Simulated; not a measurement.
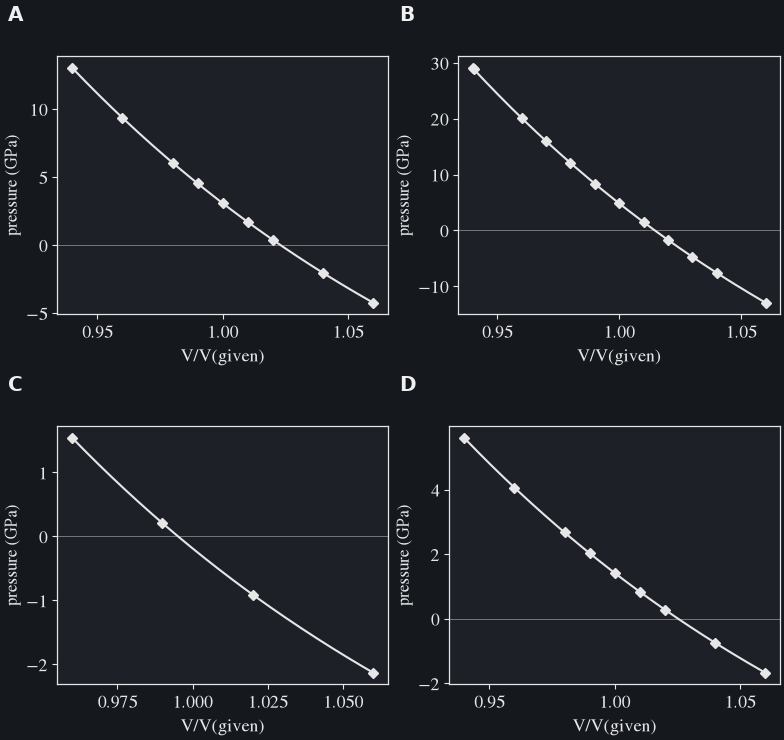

Each panel shows the pressure against V/V(given) for one of these solids: CdTe, P3_121 (No. 152), 32.4 Å³/atom; SnS, Fm-3m (No. 225), 24.4 Å³/atom; TaC, Fm-3m (No. 225), 11.0 Å³/atom; TaS₂, P6_3/mmc (No. 194), 19.2 Å³/atom.

Calculation: periodic Kohn-Sham DFT of a crystal at fixed atoms, scaled to the stated factor times the given cell; pressure positive in compression, energy less spherical unpolarised free atoms. Level: PBE.

Question: Match the panels to the solids.

Answer: A is TaS₂ (pressure from −4.2 GPa to 13.0 GPa); B is TaC (pressure from −12.9 GPa to 29.1 GPa); C is CdTe (pressure from −2.130 GPa to 1.541 GPa); D is SnS (pressure from −1.670 GPa to 5.605 GPa).

For CdTe, limits of the calculation: field gradient without spin-orbit coupling on heavy atoms; no spin-orbit coupling on heavy atoms; small gap, it may come from the mesh; the atomic fractions, and in a volume scan the shape, are frozen while scaling, which makes layered, chain and framework solids too stiff.

For SnS, limits of the calculation: small gap, it may come from the mesh.

For TaC, limits of the calculation: no spin-orbit coupling on heavy atoms.

For TaS₂, limits of the calculation: field gradient without spin-orbit coupling on heavy atoms; no gap: field gradients move with the k mesh; no spin-orbit coupling on heavy atoms; the atomic fractions, and in a volume scan the shape, are frozen while scaling, which makes layered, chain and framework solids too stiff.

Timing: 34 timed runs behind this (inputs of 2 to 6 atoms) needed 1.8 to 27 s of wall time each (median 2.9 s), on 1 to 2 threads of various AMD EPYC, Arm Neoverse and Intel Xeon processors. Launch command of the longest: `dft run input.yaml --threads 1 --pin off --max-ram 2048MiB --backend cpu --events-out ev --progress --plain --runs-dir out`. The hosts were shared, so the times are rough. The program was a development build.
